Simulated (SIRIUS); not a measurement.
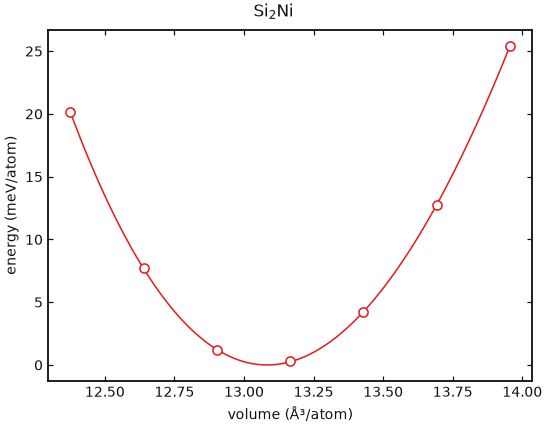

The figure shows the energy against volume for Si₂Ni, space group Fm-3m (No. 225).

Cell as given: a = 3.823 Å, b = 3.823 Å, c = 3.823 Å, α = 60.00°, β = 60.00°, γ = 60.00°; 3 atoms.

Computed with SIRIUS 7.12.0: all-electron LAPW DFT, collinear spins; energies at scaled volumes of the given cell, shape and fractions fixed, counted from the fit's minimum, third-order Birch-Murnaghan fit. Level: PBEsol, collinear spin.

```tsv
setting	value
k mesh	9×9×9
occupations	Fermi–Dirac
smearing width	0.05 eV
potentials	all electron FP LAPW
program settings	basis apw+lo standard, gk cutoff 4.06 1/bohr, pw cutoff 21 1/bohr
```

Tabulate the plotted points.

| volume (Å³/atom) | energy (meV/atom) |
| --- | --- |
| 12.38 | 20.15 |
| 12.64 | 7.69 |
| 12.90 | 1.22 |
| 13.17 | 0.28 |
| 13.43 | 4.21 |
| 13.69 | 12.78 |
| 13.96 | 25.41 |

The PBEsol equation of state behind this (3 atoms in its input) took 12 min of wall time on one thread of Arm Neoverse V2. The host was shared with other jobs, which can slow a run.
